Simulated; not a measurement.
VIn8P8Cl3O (slab)

Input

```
crystal:
  lattice:
    - [8.3347933365, 0.0, 0.0]
    - [-4.1673966682, 7.2181427647, 0.0]
    - [0.0, 0.0, 25.2424314137]
  atoms:
    - { symbol: P, position: [0.5, 0.0, 0.3169266807] }
    - { symbol: P, position: [0.5, 0.5, 0.3169266807] }
    - { symbol: P, position: [0.0, 0.0, 0.3169266807] }
    - { symbol: P, position: [0.0, 0.5, 0.3169266807] }
    - { symbol: In, position: [0.1666666667, 0.8333333333, 0.3506265359] }
    - { symbol: In, position: [0.1666666667, 0.3333333333, 0.3506265359] }
    - { symbol: In, position: [0.6666666667, 0.8333333333, 0.3506265359] }
    - { symbol: In, position: [0.6666666667, 0.3333333333, 0.3506265359] }
    - { symbol: P, position: [0.6666666667, 0.8333333333, 0.4619140393] }
    - { symbol: P, position: [0.6666666667, 0.3333333333, 0.4619140393] }
    - { symbol: P, position: [0.1666666667, 0.8333333333, 0.4619140393] }
    - { symbol: P, position: [0.1666666667, 0.3333333333, 0.4619140393] }
    - { symbol: In, position: [0.3333333333, 0.6666666667, 0.4831243933] }
    - { symbol: In, position: [0.3333333333, 0.1666666667, 0.4831243933] }
    - { symbol: In, position: [0.8333333333, 0.6666666667, 0.4831243933] }
    - { symbol: In, position: [0.8333333333, 0.1666666667, 0.4831243933] }
    - { symbol: V, position: [0.4268574191, 0.3389624786, 0.6581313064] }
    - { symbol: O, position: [0.6353224535, 0.4266676518, 0.6398327521] }
    - { symbol: Cl, position: [0.3919140628, 0.5416648999, 0.7005796737] }
    - { symbol: Cl, position: [0.3563033193, 0.1064032369, 0.7085028407] }
    - { symbol: Cl, position: [0.25, 0.25, 0.590087148] }
basis:
  ecutwfc: 420
kpoints:
  mp_grid: { grid: [2, 2, 1] }
hamiltonian:
  xc: pbe
  dispersion: d3bj
scf:
  occupations: { method: gaussian, width: 0.05 }
output:
  forces: true
  eigenvalues: true
  write_density: true
  write_potential: true
  elf: true
  volumetric_format: npy
relax:
  adjacent_minimum: "off"
  f_tol: 0.04
  max_steps: 100
  constraints: [{ sites: [0, 1, 2, 3, 4, 5, 6, 7] }]
efield:
  axis: 3
  dipole_correction: true
  ramp_width: 0.04
```

Run with:

```sh
dft run input.yaml --threads 4 --pin off --max-ram 10240MiB --backend cpu --events-out ev --progress --plain --runs-dir out
```

The fields are those of the run's last geometry, not of the input's.

Computed without spin polarisation.

The calculation used DFT PBE+D3(BJ), scalar-relativistic, plane waves, PAW.

What will maps of the valence pseudo-density and electron localisation function show?

Answer. In–P (2.50 Å): the density is about 0.48 e/Å³ at the midpoint; the ELF peaks at about 0.90 in the valence shell of P, 0.8 Å from its nucleus, and is about 0.55 at the midpoint.
In–Cl (2.74 Å): the density is about 0.26 e/Å³ at the midpoint; the ELF peaks at about 0.85 in the valence shell of Cl, 0.8 Å from its nucleus, and drops to about 0.15 between the two atoms; no shared electron pair shows on this line.

Does the calculation make it a metal, or give it a gap?

Answer. It has no gap at the Fermi level in this calculation.

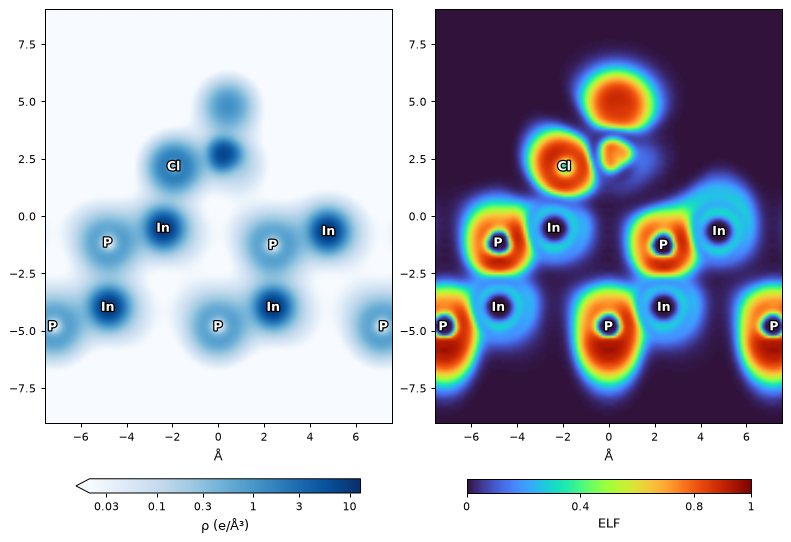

Computed valence pseudo-density and electron localisation function on the (110) plane of the calculation cell, a cut from vacuum to vacuum, in this order. Atoms just off the plane (V, 0.4 Å away and Cl, 0.8 Å away) can leave unmarked features too.

Core electrons are frozen (PAW), and the valence fields are smoothed inside the atomic spheres.

The PBE+D3(BJ) relaxation behind this (21 atoms in its input) needed 13 min of wall time on 4 threads of Arm Neoverse V1, with a peak memory of 3.8 GiB. The host was shared, so the time is rough. The program was a development build.
